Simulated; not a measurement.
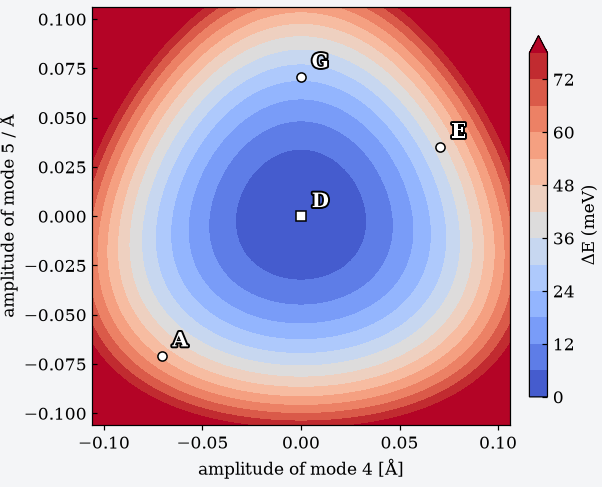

MgO₂ (R-3m, No. 166; 3 atoms in the cell). The energy is mapped over two normal modes frozen in (zone-centre modes of the 3-atom cell of this scan). Coordinates scanned: (1) amplitude of mode 4 (303 cm⁻¹), largest displacement; (2) amplitude of mode 5 (303 cm⁻¹), largest displacement. Nothing is relaxed (the cell and all other modes fixed). The grid has 7 × 7 points; 28 points were computed and 21 follow by symmetry. Points are written as (first, second). Energies: meV per cell, counted from the lowest grid point. These are results of DFT PBEsol, scalar-relativistic, plane waves, PAW, not measurements. Settings: cutoff 520 eV, k-mesh 12×12×12, gaussian smearing 0.05 eV, no spin polarisation.

Drawn: filled contours, one colour for all values above the top of the scale, lettered points. Between grid points the surface is interpolated.

Q: What kind of point is each of A, D, E, G: minimum, saddle, maximum or slope?

A: A: on a slope; D: minimum; E: on a slope; G: on a slope. (In these two coordinates alone; a stationary point may lie a little off the grid point.)

Q: Rank the lettered points by energy, lowest first.

A: D (0 meV), G (25 meV), E (39 meV), A (52 meV).

PAW datasets: the set soft_1.

The run behind this (3 atoms in its input) took 25 min of wall time on one thread of Arm Neoverse N1. Command: `dft run input.yaml --threads 1 --pin off --max-ram 2048MiB --backend cpu --events-out ev --progress --plain --runs-dir out`. The host was shared, and the program was a development build.
